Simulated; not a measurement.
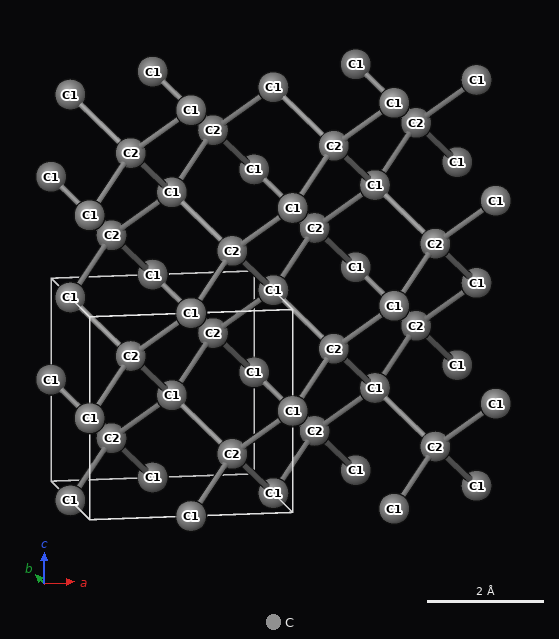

Reference structure: a symmetric starting cell of C. The picture is a ball-and-stick view of the conventional cell (4 times the calculation's cell), repeated 2 × 1 × 2 with one cell outlined, seen slightly off an axis. Lengths and directions refer to the drawn axes.

All numbers below come from an electronic-structure code, DFT r2SCAN, scalar-relativistic, plane waves, PAW. Settings: plane-wave cutoff 500 eV; k-point mesh 12 × 12 × 12; occupations gaussian; smearing width 0.02 eV; no spin polarisation.

Now this is done to it. All lengths are scaled by +3.3 % (volume +10.2 %), the atoms keeping their fractional coordinates. No relaxation follows. The starting cell wasn't computed here and needn't be at equilibrium, so the pressure needn't be due to the change alone.

Question: What does the calculation give for the changed structure?

Answer: The pressure is −38.3 GPa (not all of it need come from the change, since the unchanged cell can be under pressure at this level too). All forces vanish by symmetry. Among the bonded contacts that change: C–C 1.544 → 1.595 Å. The space group stays Fd-3m (No. 227).

The changed structure in the same view:

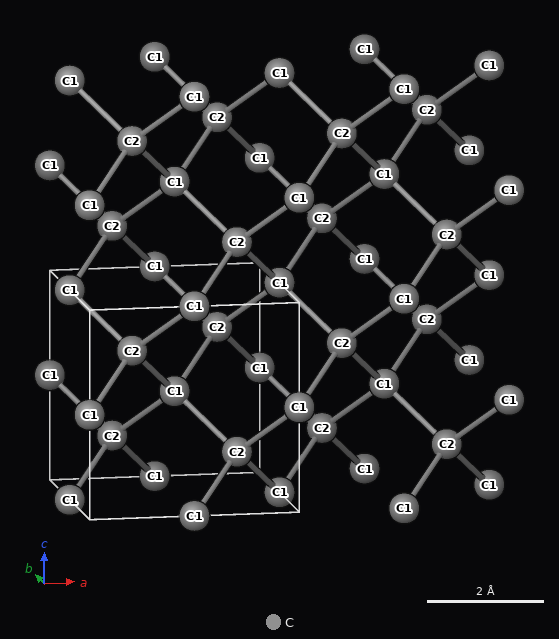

The r2SCAN single point behind this (2 atoms in its input) took 1.1 s (wall time) on one thread (processor not recorded). The program was a development build.
